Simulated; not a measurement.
Input

```
crystal:
  lattice:
    - [2.8805703995, 0.0, 0.0]
    - [-1.4402851997, 2.4946471434, 0.0]
    - [0.0, 0.0, 14.9725019232]
  atoms:
    - { symbol: Mo, position: [0.3333333333, 0.6666666667, 0.9094995543] }
    - { symbol: Mo, position: [0.0, 0.0, 0.7571671123] }
    - { symbol: Mo, position: [0.0, 0.0, 0.2428328877] }
    - { symbol: Mo, position: [0.6666666667, 0.3333333333, 0.0905004457] }
    - { symbol: Mo, position: [0.6666666667, 0.3333333333, 0.576166221] }
    - { symbol: Mo, position: [0.3333333333, 0.6666666667, 0.423833779] }
    - { symbol: "N", position: [0.0, 0.0, 0.0] }
    - { symbol: "N", position: [0.6666666667, 0.3333333333, 0.3333333333] }
    - { symbol: "N", position: [0.3333333333, 0.6666666667, 0.6666666667] }
basis:
  ecutwfc: 500
kpoints:
  mp_grid: { grid: [12, 12, 4] }
hamiltonian:
  xc: r2scan
scf:
  occupations: { method: gaussian, width: 0.1 }
output:
  forces: true
  stress: true
  eigenvalues: true
  write_density: true
  write_potential: true
  elf: true
  volumetric_format: npy
```

Run with:

```sh
dft run input.yaml --threads 1 --pin off --max-ram 2560MiB --backend cpu --events-out ev --progress --plain --runs-dir out
```

Below, planes, directions and counts refer to the conventional cell (a = 2.88 Å, b = 2.88 Å, c = 14.97 Å, α = 90.00°, β = 90.00°, γ = 120.00°).

Space group R-3m; a structure from a database of computed crystals, not necessarily the ambient phase; computed without spin polarisation.

The calculation used DFT r2SCAN, scalar-relativistic, plane waves, PAW.

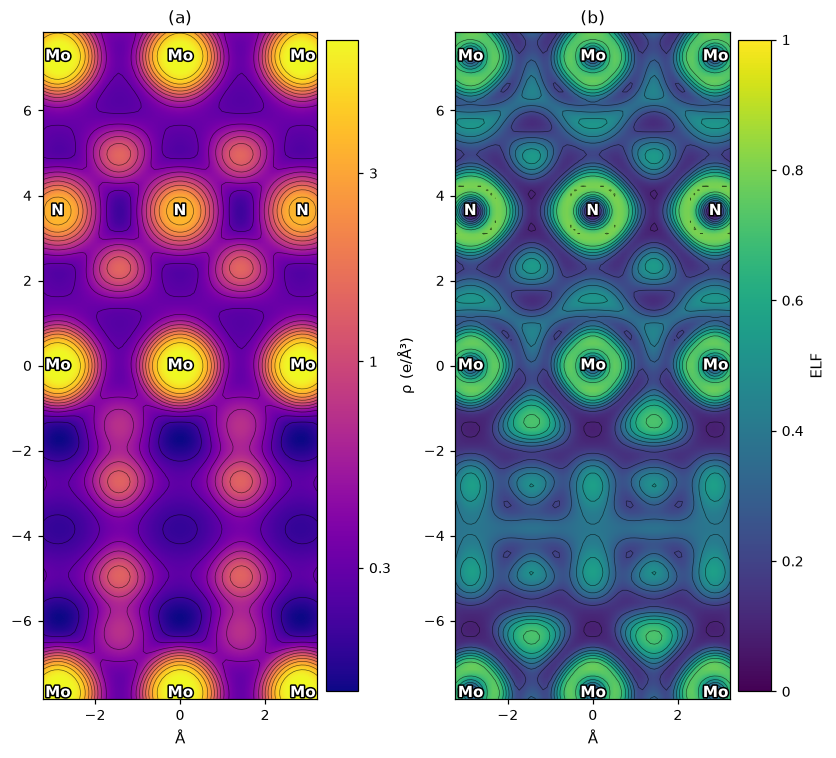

Mo2N. (a) valence charge density (pseudo); (b) electron localisation function on the (100) plane of the conventional cell.

In a PAW calculation such maps are meaningful between the atoms, not at the nuclei.

Question: What do the fields say about this system?

Answer:
- The plane passes through Mo and N nuclei.
- Atoms just off the plane (Mo, 0.8 Å away and N, 0.8 Å away) can leave unmarked features too.
- Mo–Mo (2.88 Å): ρ is about 0.3 e/Å³ halfway; the ELF is about 0.30 at the midpoint (no shared electron pair shows on this line).
- Between the atoms the lowest density in this plane is 0.15 e/Å³.
- The features right at Mo lie inside the PAW spheres, where the map follows smoothed inner orbitals and isn't to be read closely.

Question: Does the calculation make it a metal, or give it a gap?

Answer: It has no gap at the Fermi level in this calculation; for some compounds with open d or f shells that is a failure of the functional, or of the magnetic order tried, and not a property.

Time and hardware: a run of the r2SCAN single point behind this (9 atoms in its input) needed 71 s (wall time) on one thread of AMD EPYC 7R43 (Zen 3), with a peak memory of 0.93 GiB. The host was shared, so the time is rough. The program was a development build.
